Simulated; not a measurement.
# TaSe2 (R3m): band structure with r2SCAN

Aim: the band structure of TaSe2 with r2SCAN.

Program: an electronic-structure code. These are calculated values, not measurements. Logs are shortened: lines on timing, memory, paths and dates and some standing lists are left out, and cuts for length are marked.

**1. The structure**

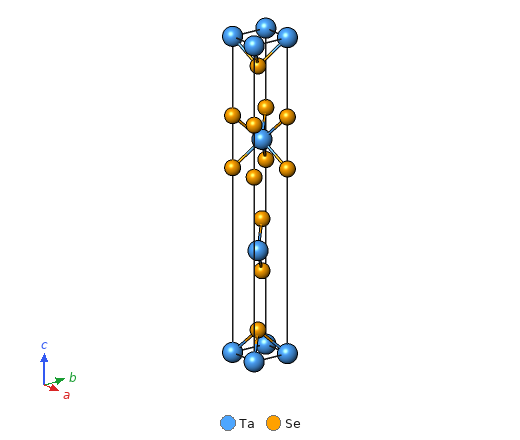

The structure, seen slightly off an axis (tantalum blue, selenium orange).

Measurements of this composition are mostly on another form, of space group No. 194.

**2. Band structure, r2SCAN**

input.yaml reads:

```yaml
crystal:
  lattice:
    - [1.7359040624, 1.0022246777, 6.73926787]
    - [-1.7359040624, 1.0022246777, 6.73926787]
    - [0.0, -2.0044493554, 6.73926787]
  atoms:
    - { symbol: Ta, position: [0.99993793, 0.99993793, 0.99993793] }
    - { symbol: Se, position: [0.58417106, 0.58417106, 0.58417106] }
    - { symbol: Se, position: [0.74889101, 0.74889101, 0.74889101] }
hamiltonian:
  xc: r2scan
  pseudopotentials: { kind: paw }
kpoints:
  mp_grid: { grid: [9, 9, 9] }
  band_path:
    path:
      - [[0.0, 0.0, 0.0], [0.5, 0.0, 0.0], [0.5, 0.1814106044, -0.1814106044]]
      - [[0.8185893956, 0.5, 0.1814106044], [0.5, 0.5, 0.5], [0.0, 0.0, 0.0], [0.3407053022, 0.0, -0.3407053022]]
      - [[0.6592946978, 0.3407053022, 0.0], [0.5, 0.5, 0.0], [0.6592946978, 0.6592946978, 0.1814106044], [0.5, 0.5, 0.5]]
      - [[0.5, 0.0, 0.0], [0.8185893956, 0.3407053022, 0.3407053022]]
    npoints: 14
scf:
  occupations: { method: fermi_dirac, width: 0.05 }
  n_extra_bands: 7
output:
  forces: true
  stress: true
  eigenvalues: true
  fatbands: false
```

Potentials or basis: built-in PAW.

Launch:

```
> dft run input.yaml --threads 2 --pin off --max-ram 5632MiB --backend cpu --events-out ev --progress --plain --runs-dir out
```

What it wrote:

```text
Warning: RAYON_NUM_THREADS=2 ignored (pool sized by the plan → 2); use --threads N
basis.fft_grid_basis auto: the FFT boxes are laid along the combinations [[1, 0, -1], [0, 1, -1], [0, 0, 1]] of the cell's own vectors, 3.472, 3.472 and 7.031 Å long. The dense box has 27×27×54 points. Along the cell's own vectors, as sized, it would have 54×54×54, 4.00 times as many. Of the 6 symmetry operations that the crystal satisfies within crystal.symmetry.tolerance (time reversal apart; of a slab, those that keep its plane) the dense box along the cell's own vectors carries 6, and the one as laid loses 4 of those. basis.fft_grid_basis: typed keeps the cell's own vectors: state it where this run's energies or levels are differenced outside the engine with another run's, or held beside a run that keeps those vectors.
scf.n_extra_bands = 7 over 23 filled bands (N_el = 45.0): the run solves 30 bands
Engine: dft, aarch64-unknown-linux-gnu
Pseudopotentials: kind: paw
Pseudopotential: Ta, paw, valence charge 13, recommended cutoff 500 eV (meta_gga), Ta.paw
Pseudopotential: Se, paw, valence charge 16, recommended cutoff 500 eV (meta_gga), Se.paw
Functional definition: r2SCAN
  parameter k0 = 0.174
  parameter k1 = 0.065
  parameter a1 = 4.9479
  exchange = r2scan_x(k0 = k0, k1 = k1, a1 = a1)
  correlation = r2scan_c
Crystal: 3 atoms, lattice volume = 70.348 Å³
Basis set: ecut = 500 eV, 1777 PW (Γ), FFT grids on a1−a3, a2−a3, a3, exchange–correlation on 108×108×216 points (64 copies of the dense FFT grid, shifted against one another)
Bands: 30, of which v1, the nominal top of the filled ones, is band 23 counted from 1 (22 counted from 0)
Symmetry: 6 space group operations
Space group: R3m (ITA 160), of the structure as read, at distance tolerance 4.1e-5 Å
k-points: 85 of 729 (time reversal used)
Non-local potential: Ta, projectors of the file, l = 0: 3, l = 1: 2, l = 2: 2, l = 3: 1
Non-local potential: Se, projectors of the file, l = 0: 2, l = 1: 2, l = 2: 3, l = 3: 1
PAW form: soft (Blöchl's): semilocal exchange-correlation on the pseudo side does not see the compensation charge
PAW frozen core: Ta, regenerated for the run's functional (the file was generated under x = pbe(κ = 0.804, μ = 0.2195149727645171), c = pbe(β = 0.06672455060314922))
PAW frozen core: Se, regenerated for the run's functional (the file was generated under x = pbe(κ = 0.804, μ = 0.2195149727645171), c = pbe(β = 0.06672455060314922))
PAW one-centre angular grid: Ta, 590 points (default); XC on 160 Gauss nodes
PAW one-centre angular grid: Se, 590 points (default); XC on 160 Gauss nodes
Initial density: superposition of atomic densities (neutral atoms: chi_scale 0, normalization atom), corrected by the library's trained network
Initial wavefunctions: pseudopotential atomic-orbital guess
Functional: x = r2scan, c = r2scan; τ floored in thin density (d = 2e-4 eV/Å³)
SCF iter   1: F=—  HF=-20903.338509 eV  |F-HF|=—  |Δ(HF+E_count)|=         —  Δρ=7.60e-3  dr2=1.16e-1  dr2_τ=2.34e-2  ethr=1.77e-3  ⟨swp⟩=6.0  Hψ=10887  notcnv=0  defer=1
preconditioner: auto → LDOS  [metal: Δε(μ)=0.016 eV  Ē_g=10.587 eV  σ=0.050 eV  W_gap=0.08  n_scr=22 (ndim 8)  ℏωp=18.3 eV  f_vac=0.105  D(μ)=2.61/eV (n_scr^D=22)  β→1.0]
SCF iter   2: F=—  HF=-20903.370839 eV  |F-HF|=—  |Δ(HF+E_count)|=   3.23e-2  Δρ=3.41e-3  dr2=5.19e-3  dr2_τ=2.20e-3  ethr=2.57e-4  ⟨swp⟩=3.0  Hψ=5340  notcnv=0  defer=201
SCF iter   3: F=—  HF=-20903.372717 eV  |F-HF|=—  |Δ(HF+E_count)|=   1.88e-3  Δρ=1.74e-3  dr2=6.72e-3  dr2_τ=4.43e-5  ethr=1.15e-5  ⟨swp⟩=2.0  Hψ=4613  notcnv=0  defer=201
SCF iter   4: F=—  HF=-20903.371635 eV  |F-HF|=—  |Δ(HF+E_count)|=   1.08e-3  Δρ=5.34e-4  dr2=6.79e-4  dr2_τ=3.93e-6  ethr=1.15e-5  ⟨swp⟩=3.0  Hψ=4212  notcnv=0  defer=201
SCF iter   5: F=—  HF=-20903.371625 eV  |F-HF|=—  |Δ(HF+E_count)|=   1.03e-5  Δρ=1.29e-4  dr2=1.34e-5  dr2_τ=6.15e-7  ethr=1.51e-6  ⟨swp⟩=2.0  Hψ=2839  notcnv=0  defer=201
SCF iter   6: F=—  HF=-20903.371634 eV  |F-HF|=—  |Δ(HF+E_count)|=   8.57e-6  Δρ=5.54e-5  dr2=2.54e-6  dr2_τ=2.76e-8  ethr=2.99e-8  ⟨swp⟩=2.0  Hψ=4191  notcnv=0  defer=201
SCF iter   7: F=—  HF=-20903.371637 eV  |F-HF|=—  |Δ(HF+E_count)|=   2.97e-6  Δρ=1.78e-5  dr2=2.89e-7  dr2_τ=3.88e-8  ethr=5.65e-9  ⟨swp⟩=2.0  Hψ=3220  notcnv=0  defer=201
SCF iter   8: F=-20903.371637 eV  HF=-20903.371637 eV  |F-HF|=1.08e-8  |Δ(HF+E_count)|=   1.16e-7  Δρ=5.01e-6  dr2=1.98e-8  dr2_τ=9.93e-10  ethr=2.22e-10  ⟨swp⟩=10.2  Hψ=11237  notcnv=0
SCF 1 converged in 8 iterations: F = -20903.371637 eV  dr2 = 1.98e-8
NSCF: frozen V_eff on 130 k-points
SCF converged after 8 iterations
Free energy (F): -20903.371637 eV
Harris-Foulkes:  -20903.371637 eV  (|F-HF|=1.08e-8)
Internal energy: -20903.350905 eV  (E = F + TS)
E sigma→0 (E₀):  -20903.361271 eV
Entropy (-TS):   -0.020732 eV (-6.911 meV/atom)
Fermi energy:    9.983287 eV
--- Per-component energies (eV) ---
  E_band       = -958.855928
  E_kinetic    = 604.408786
  E_local      = -6045.590186  (includes V_loc(G=0)·N_el)
  E_nonlocal   = -1176.584680
  E_hartree    = 2888.865525
  E_xc         = -401.493182
  E_vxc        = -433.853961  (∫ρ·V_xc dr)
  E_paw        = -12272.706723  (= ΣΔE_a)
  E_vpaw       = 293.633996  (= ΣTr[D̂ρ^β])
  E_aug_tail   = -0.000326  (compensation charges beyond the density's cutoff)
  E_vtau       = 21.401223  (kinetic-family band-sum trace: ∫τ·v_τ [+ j·A + Jᵃ·Aᵃ] dr)
  E_ewald      = -4495.964298
  E_core_change = -4.285821  (= ΣΔE_core)
  E_smearing   = -0.020732  (= −TS)
  E_closure    = 0.000000  (closes the sum)
  Σ components = -20903.371637   (vs F -20903.371637, Δ=0.00e0)
--- Forces (eV/Å), atoms counted from 1 ---
  atom   1  Ta    -0.00000000     0.00000000    -0.01107132
  atom   2  Se     0.00000000    -0.00000000     0.15928226
  atom   3  Se    -0.00000000     0.00000000    -0.14817294
  max |Σ_I F_I| component: 3.80e-5 eV/Å
--- Stress (GPa, compression-positive) ---
       -0.524577       0.000000       0.000000
        0.000000      -0.524577      -0.000000
        0.000000       0.000000      -1.230102
  P = ⅓ Tr σ = -0.7598 GPa (-7.598 kbar)
--- Band table (eV; the first three rows and the last of 85) ---
  k-point 0: bands = ["-60.1304", "-38.0856", "-38.0856", "-38.0811", "-38.0811", "-38.0648", "-38.0648", "-38.0608", "-38.0608", "-38.0545", "-38.0500", "-25.9624", "-25.8923", "-25.8923", "-4.7878", "-3.3263", "3.8870", "7.8179", "7.8179", "8.8409", "8.8409", "9.3172", "10.4880", "13.1865", "13.1865", "13.4317", "13.4317", "14.5677", "18.0588", "18.6787"]
  k-point 1: bands = ["-60.1294", "-38.0856", "-38.0853", "-38.0811", "-38.0808", "-38.0649", "-38.0649", "-38.0609", "-38.0608", "-38.0543", "-38.0498", "-25.9573", "-25.9162", "-25.8977", "-4.6300", "-3.2683", "4.1019", "7.2731", "7.9527", "8.2134", "8.5622", "9.4087", "10.4563", "12.8974", "13.1643", "13.2830", "13.5100", "15.4603", "18.8434", "19.0050"]
  k-point 2: bands = ["-60.1270", "-38.0855", "-38.0846", "-38.0811", "-38.0801", "-38.0651", "-38.0649", "-38.0612", "-38.0609", "-38.0540", "-38.0495", "-25.9764", "-25.9443", "-25.9116", "-4.2006", "-3.1116", "4.6578", "6.1612", "7.1865", "7.9937", "8.2908", "9.0892", "10.0778", "12.5514", "13.0563", "13.5712", "14.1135", "16.6736", "18.7185", "19.3742"]
  k-point 84: bands = ["-60.1294", "-38.0856", "-38.0853", "-38.0811", "-38.0808", "-38.0649", "-38.0649", "-38.0609", "-38.0608", "-38.0543", "-38.0499", "-25.9573", "-25.9162", "-25.8977", "-4.4884", "-3.4983", "4.8982", "7.2325", "7.2540", "7.9284", "8.5999", "8.7492", "10.9158", "13.0525", "13.1759", "13.3022", "13.5918", "15.9374", "19.0092", "19.6695"]
```

It took 25 s on 2 threads of Arm Neoverse V2, shared host; peak memory 0.56 GiB.

Results:

```yaml
Free_energy: -20903.3716 eV
Pressure: -0.8 GPa
Largest_force: 0.159 eV/Å
Band_gap_on_the_k_mesh: none (metal or under the smearing width)
```

Forces on the atoms (eV/Å):
```
Ta   0.000  0.000 -0.011
Se   0.000  0.000  0.159
Se   0.000  0.000 -0.148
```

Stress tensor (GPa, compression positive):
```
-0.52  0.00  0.00
 0.00 -0.52  0.00
 0.00  0.00 -1.23
```

Levels at the corners of the path, in eV from the Fermi level:
| point | band 19 | band 20 | band 21 | band 22 | band 23 | band 24 | band 25 | band 26 |
| --- | --- | --- | --- | --- | --- | --- | --- | --- |
| Γ | -2.17 | -1.14 | -1.14 | -0.67 | 0.50 | 3.20 | 3.20 | 3.45 |
| L | -3.97 | -2.82 | -1.50 | -1.11 | -0.39 | 3.23 | 3.54 | 4.34 |
| B1 | -3.98 | -3.59 | -2.99 | -1.90 | 0.65 | 2.28 | 3.76 | 4.37 |
| B | -3.98 | -3.59 | -2.99 | -1.90 | 0.65 | 2.28 | 3.76 | 4.37 |
| Z | -2.19 | -2.19 | -1.11 | -1.11 | 1.29 | 3.27 | 3.27 | 3.34 |
| Γ | -2.17 | -1.14 | -1.14 | -0.67 | 0.50 | 3.20 | 3.20 | 3.45 |
| X | -4.02 | -3.60 | -2.96 | -1.92 | 0.67 | 2.26 | 3.76 | 4.35 |
| Q | -4.02 | -3.60 | -2.96 | -1.92 | 0.67 | 2.26 | 3.76 | 4.35 |
| F | -3.69 | -2.74 | -1.96 | -1.26 | -0.32 | 3.20 | 3.60 | 4.05 |
| P1 | -3.76 | -2.75 | -1.86 | -1.23 | -0.33 | 3.20 | 3.62 | 4.12 |
| Z | -2.19 | -2.19 | -1.11 | -1.11 | 1.29 | 3.27 | 3.27 | 3.34 |
| L | -3.97 | -2.82 | -1.50 | -1.11 | -0.39 | 3.23 | 3.54 | 4.34 |
| P | -3.76 | -2.75 | -1.86 | -1.23 | -0.33 | 3.20 | 3.62 | 4.12 |

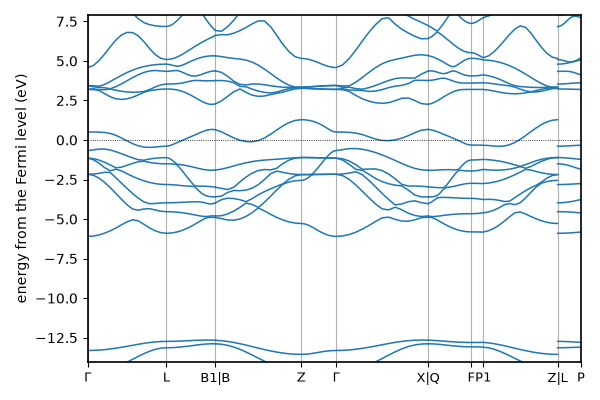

Bands along the path. Deeper bands lie below the picture.

Caveat: spin-orbit coupling is left out, which moves the levels of the heavy elements; the PAW data sets come from PBE, with cores solved anew for the run's functional, which leaves a small shift of forces and pressure.
